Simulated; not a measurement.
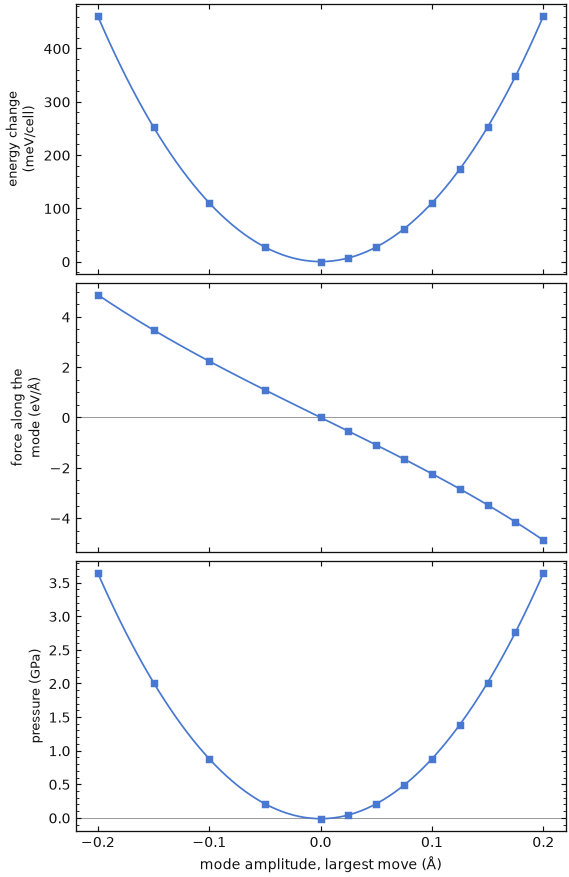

The picture above shows the energy change, force along the mode and pressure against mode amplitude for AlRu, space group Pm-3m (No. 221).

Starting cell:
```xyz
4
Lattice="-3.0041 0.0000 -3.0041 0.0000 -3.0041 -3.0041 -3.0041 -3.0041 0.0000" Properties=species:S:1:pos:R:3 pbc="T T T"
Al   -3.0041   -3.0041   -3.0041
Al    0.0000    0.0000    0.0000
Ru   -1.5020   -1.5020   -1.5020
Ru   -4.5061   -4.5061   -4.5061
```

Displacement pattern for amplitude 1 (x, y, z for each atom, in the order of the cell):
```csv
atom,x,y,z
Al1,0.00,-1.00,0.00
Al2,0.00,1.00,0.00
Ru3,0.00,0.00,0.00
Ru4,0.00,0.00,0.00
```

Method: a normal mode of the cell frozen into a crystal at growing amplitude, by plane-wave density functional theory with PAW datasets, free energies less that of the undisturbed cell, pressure positive in compression; scalar-relativistic. Level: PBE, no spin polarisation.

wave cutoff 420 eV; k mesh 18×18×18; occupations Gaussian; smearing width 0.15 eV; k shift (0, 0, 0) (mesh steps); start relaxed.

The points at mode amplitude −0.15, −0.05, 0.1 and 0.2 follow from computed ones by symmetry.

Is the starting structure at a minimum along this coordinate?

Yes: the energy rises on both sides of the starting structure, which is therefore a minimum along this path.

Read off the course of the force along the mode.

It falls from 4.88 eV/Å at mode amplitude −0.200 Å to −4.88 eV/Å at 0.200 Å, and changes sign near 0.000 Å.

The computed values:

```
mode amplitude, largest move (Å)  energy change (meV/cell)  force along the mode (eV/Å)  pressure (GPa)
                          -0.200                     460.5                         4.88           3.639
                          -0.150                     252.5                         3.48           2.013
                          -0.100                     110.2                         2.24           0.878
                          -0.050                      27.3                         1.09           0.209
                           0.000                       0.0                         0.00          -0.013
                           0.025                       6.8                        -0.54           0.042
                           0.050                      27.3                        -1.09           0.209
                           0.075                      61.6                        -1.66           0.487
                           0.100                     110.2                        -2.24           0.878
                           0.125                     173.6                        -2.84           1.386
                           0.150                     252.5                        -3.48           2.013
                           0.175                     347.8                        -4.15           2.762
                           0.200                     460.5                        -4.88           3.639
```

Run times: 9 of the runs behind this (PBE single point; inputs of 4 atoms) needed 14 to 34 s of wall time each (median 27 s), on 2 threads of Intel Xeon at 2.5 GHz (Skylake/Cascade Lake). Launch command: `dft run input.yaml --threads 2 --pin off --max-ram 5120MiB --backend cpu --events-out ev --progress --plain --runs-dir out`. The hosts were shared, so the times are rough. The program was a development build.
